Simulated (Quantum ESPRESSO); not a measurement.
# Energy of AgI along an even scaling of the cell

System: AgI (P6₃mc, 4 atoms in the cell).
Method: Kohn-Sham DFT of a periodic cell, LDA, GBRV 1.5 LDA, no spin polarisation (Quantum ESPRESSO 7.5).

The 7 runs differ only in the geometry, by an even scaling of the cell at fixed fractional positions. The structure derives from an entry of the Crystallography Open Database.

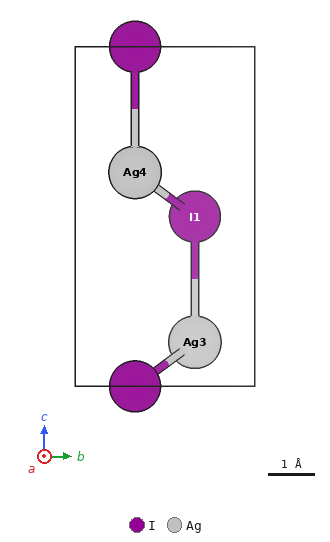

Figure 1. The structure of run 4 (ball-and-stick view of the cell of the calculation, along the a axis; atoms are numbered from 1 in the order of the input). An atom can appear more than once, as a periodic image.

## Input of run 4
```
&CONTROL
  calculation = 'scf'
  prefix = 'pwscf'
  outdir = './tmp'
  pseudo_dir = './pseudo'
  tstress = .true.
  disk_io = 'nowf'
/
&SYSTEM
  ibrav = 0
  nat = 4
  ntyp = 2
  ecutwfc = 56
  ecutrho = 448
  nbnd = 36
  occupations = 'smearing'
  smearing = 'fd'
  degauss = 0.00367493
/
&ELECTRONS
  conv_thr = 8d-10
  electron_maxstep = 120
  mixing_beta = 0.5
/
ATOMIC_SPECIES
I    126.9045 i_lda_v1.uspp.F.UPF
Ag   107.8682 ag_lda_v1.4.uspp.F.UPF
CELL_PARAMETERS angstrom
   4.5900000000    0.0000000000    0.0000000000
  -2.2950000000    3.9750566034    0.0000000000
   0.0000000000    0.0000000000    7.5200000000
ATOMIC_POSITIONS crystal
I      0.3333333333    0.6666666667    0.5000000000
I      0.6666666667    0.3333333333    0.0000000000
Ag     0.3333333333    0.6666666667    0.1300000000
Ag     0.6666666667    0.3333333333    0.6300000000
K_POINTS automatic
7 7 4 0 0 0
```

Command:
```bash
OMP_NUM_THREADS=1 mpirun -n 2 pw.x -nk 2 -in pw.in > pw.out
```

Run 3 differs from it as follows:
```diff
-   4.5900000000    0.0000000000    0.0000000000
-  -2.2950000000    3.9750566034    0.0000000000
-   0.0000000000    0.0000000000    7.5200000000
+   4.5591937027    0.0000000000    0.0000000000
+  -2.2795968513    3.9483775673    0.0000000000
+   0.0000000000    0.0000000000    7.4695286806
```

## Results, with one run withheld

| run | volume per atom (Å³) | free energy per atom, from the lowest run given (meV) | pressure (GPa) | gap on the mesh (eV) |
| --- | --- | --- | --- | --- |
| 1 | 32.243 | 0.00 | −0.48 | 1.09 |
| 2 | 32.929 | 3.10 | −1.27 | 1.09 |
| 3 | 33.616 | ? | ? | ? |
| 4 | 34.302 | 18.37 | −2.55 | 1.08 |
| 5 | 34.988 | 29.79 | −3.07 | 1.08 |
| 6 | 35.674 | 43.30 | −3.52 | 1.08 |
| 7 | 36.360 | 58.62 | −3.91 | 1.08 |

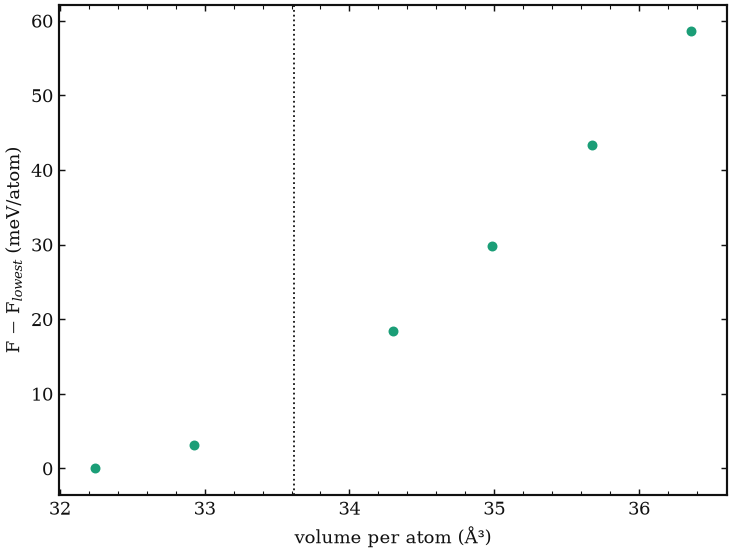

Figure 2. Free energy per atom of the runs given; the dotted line marks run 3.

Fit the runs given and predict run 3.

A cubic polynomial in V^(−2/3) (the Birch–Murnaghan form), fitted to the 6 runs given, misses them by under 0.01 meV per atom. With x = V^(−2/3) − 0.09461 Å⁻², it reads F = 19.301 − 8324.8 x + 8.5728e+05 x² + 6.1645e+06 x³ (meV per atom). At run 3 it gives 9.36 meV per atom, and the run itself gives 9.35. The slope of the fit gives a pressure −dF/dV of −1.80 GPa there, and the run prints −1.96 GPa. The two needn't agree exactly: the fit is approximate, and the printed stress carries an error of its own. The fit has no minimum inside this range.

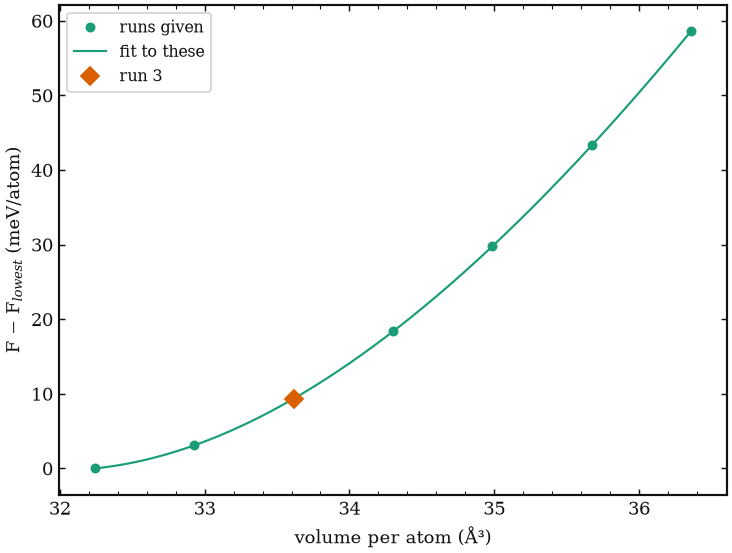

Figure 3. The fit and the withheld run.

## Some lines of the output (run 3)
```
[...]
     number of k points=    24  Fermi-Dirac smearing, width (Ry)=  0.0037
     total energy              =    -719.91121084 Ry
     total energy              =    -720.72733359 Ry
     total energy              =    -720.84296506 Ry
     total energy              =    -720.84933723 Ry
     total energy              =    -720.84941096 Ry
     total energy              =    -720.84941247 Ry
     total energy              =    -720.84941252 Ry
     total energy              =    -720.84941273 Ry
     the Fermi energy is     6.0931 ev
!    total energy              =    -720.84941273 Ry
     The total energy is F=E-TS. E is the sum of the following terms:
     Computing stress (Cartesian axis) and pressure
          total   stress  (Ry/bohr**3)                   (kbar)     P=      -19.56
```

Cost: 7 timed runs behind this (LDA single point; inputs of 4 atoms) took 71 to 77 s of wall time each (median 73 s), on 2 MPI ranks of Arm Neoverse V1. The hosts were shared with other jobs, which can slow a run.
